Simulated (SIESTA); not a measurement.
# A series of single points on TiAu

System: TiAu (Pm-3m, 2 atoms in the cell).
Method: Kohn-Sham DFT of a periodic cell, LDA, PseudoDojo 0.4 standard, converted to PSML, no spin polarisation (SIESTA 5.4.2).

The 7 runs differ only in the geometry, by an even scaling of the cell at fixed fractional positions. The structure derives from an entry of the Crystallography Open Database.

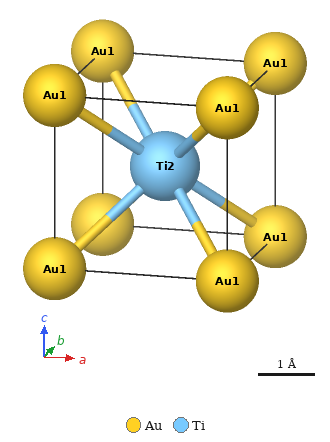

Figure 1. The structure of run 4 (ball-and-stick view of the cell of the calculation, seen slightly off an axis; atoms are numbered from 1 in the order of the input). An atom can appear more than once, as a periodic image.

**Input of run 4**
```
SystemName                      TiAu
SystemLabel                     TiAu
NumberOfSpecies                 2
NumberOfAtoms                   2
%block ChemicalSpeciesLabel
  1  79 Au
  2  22 Ti
%endblock ChemicalSpeciesLabel

LatticeConstant                 1.0 Ang
%block LatticeVectors
     3.2540000000     0.0000000000     0.0000000000
     0.0000000000     3.2540000000     0.0000000000
     0.0000000000     0.0000000000     3.2540000000
%endblock LatticeVectors
AtomicCoordinatesFormat         Fractional
%block AtomicCoordinatesAndAtomicSpecies
     0.0000000000     0.0000000000     0.0000000000  1  Au
     0.5000000000     0.5000000000     0.5000000000  2  Ti
%endblock AtomicCoordinatesAndAtomicSpecies

%block kgrid.MonkhorstPack
    8   0   0  0.0
    0   8   0  0.0
    0   0   8  0.0
%endblock kgrid.MonkhorstPack
XC.Functional                   LDA
XC.Authors                      PW92
PAO.BasisSize                   DZP
PAO.EnergyShift                 0.003 Ry
Mesh.Cutoff                     800 Ry
OccupationFunction              FD
ElectronicTemperature           0.05 eV
MaxSCFIterations                120
SCF.MustConverge                false
SCF.Mixer.Method                Pulay
SCF.Mixer.Weight                0.25
SCF.Mixer.History               8
SCF.DM.Tolerance                5.0e-05
SCF.H.Tolerance                 1.0e-03 eV
WriteForces                     true
Charge.Mulliken                 end
BandLinesScale                  ReciprocalLatticeVectors
%block BandLines
    1    0.000000   0.000000   0.000000  \Gamma
   11    0.000000   0.500000   0.000000  X
   11    0.500000   0.500000   0.000000  M
   15    0.000000   0.000000   0.000000  \Gamma
   18    0.500000   0.500000   0.500000  R
   15    0.000000   0.500000   0.000000  X
    1    0.500000   0.500000   0.000000  M
   11    0.500000   0.500000   0.500000  R
%endblock BandLines
%block PAO.Basis
  Au 5
  n=5 0 2
    2.662 0.000
  n=6 0 2
    6.913 0.000
  n=5 1 2
    3.170 0.000
  n=6 1 1
    6.913
  n=5 2 2
    5.447 0.000
  Ti 5
  n=3 0 2
    3.157 0.000
  n=4 0 2
    8.686 0.000
  n=3 1 2
    3.575 0.000
  n=4 1 1
    8.686
  n=3 2 2
    6.229 0.000
%endblock PAO.Basis
```

Command:
```bash
siesta TiAu.fdf > TiAu.out 2>&1
```

Run 3 has the same physical settings and fractional positions; its lattice vectors (Å) are:
```
   3.232160    0.000000    0.000000
   0.000000    3.232160    0.000000
   0.000000    0.000000    3.232160
```

**Results, with one run withheld**

```csv
run,volume per atom (Å³),"free energy per atom, from the lowest run given (meV)",pressure (GPa)
1,16.194,0.00,0.71
2,16.538,2.34,−2.82
3,16.883,?,?
4,17.228,27.79,−8.82
5,17.572,49.39,−11.22
6,17.917,76.06,−13.50
7,18.261,107.17,−15.39
```

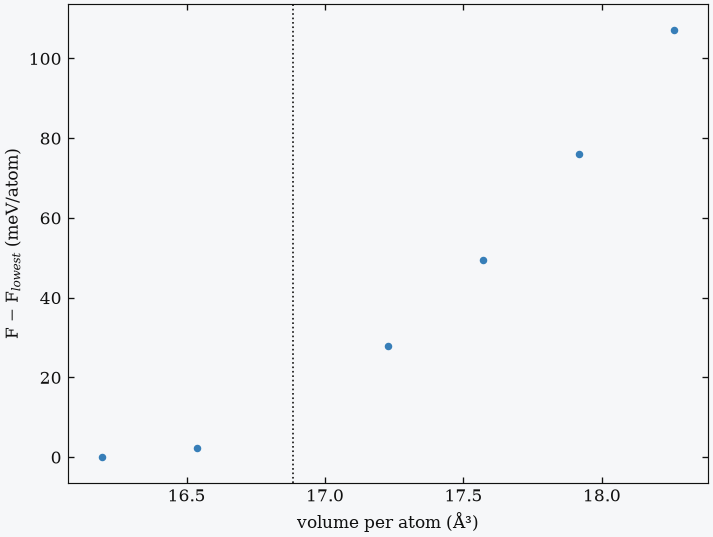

Figure 2. Free energy per atom of the runs given; the dotted line marks run 3.

What should run 3 give?

A cubic polynomial in V^(−2/3) (the Birch–Murnaghan form), fitted to the 6 runs given, misses them by at most 0.02 meV per atom. With x = V^(−2/3) − 0.14973 Å⁻², it reads F = 29.573 − 9734.6 x + 7.8855e+05 x² + 1.4116e+06 x³ (meV per atom). At run 3 it gives 11.86 meV per atom, and the run itself gives 11.82. The slope of the fit gives a pressure −dF/dV of −5.97 GPa there, and the run prints −5.93 GPa. The fit has its minimum at 16.261 Å³ per atom, where V d²F/dV² gives 173 GPa: the bulk modulus at this level, since symmetry fixes the shape and the positions.

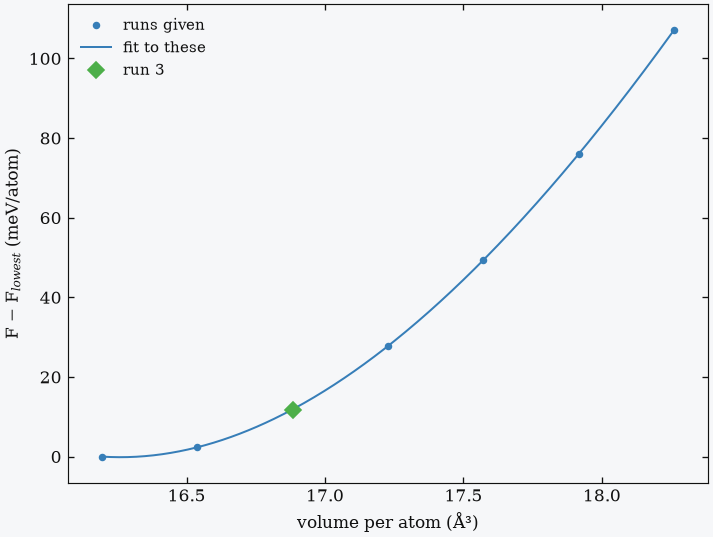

Figure 3. The fit and the withheld run.

**Some lines of the output (run 3)**
```
[...]
outcell: Cell volume (Ang**3)        :     33.7659
stepf: Fermi-Dirac step function
siesta: Etot    =     -5613.372439
siesta: FreeEng =     -5613.415572
        iscf     Eharris(eV)        E_KS(eV)     FreeEng(eV)     dDmax    Ef(eV) dHmax(eV)
siesta: E_KS(eV) =            -5630.0131
siesta: E_KS - E_eggbox =     -5630.0131
siesta: Etot    =     -5630.013105
siesta: FreeEng =     -5630.045778
siesta:         Fermi =      -4.546924
siesta: Cell volume =         33.765930 Ang**3
    Orbital volume contribution        =           2.287224 eV
```

Notes: Points of doubt noted for this run: mulliken charges of long orbitals. Spin–orbit coupling is left out, which matters for Au. With a small basis of atomic orbitals these values can differ much from converged plane-wave results.

Wall times with 2 atoms in the input: LDA single point (6 runs), 54 to 69 s each on one thread of Arm Neoverse V2; LDA band structure, 70 s on one thread of Arm Neoverse V1. This isn't a like-for-like benchmark. The hosts were shared with other jobs.
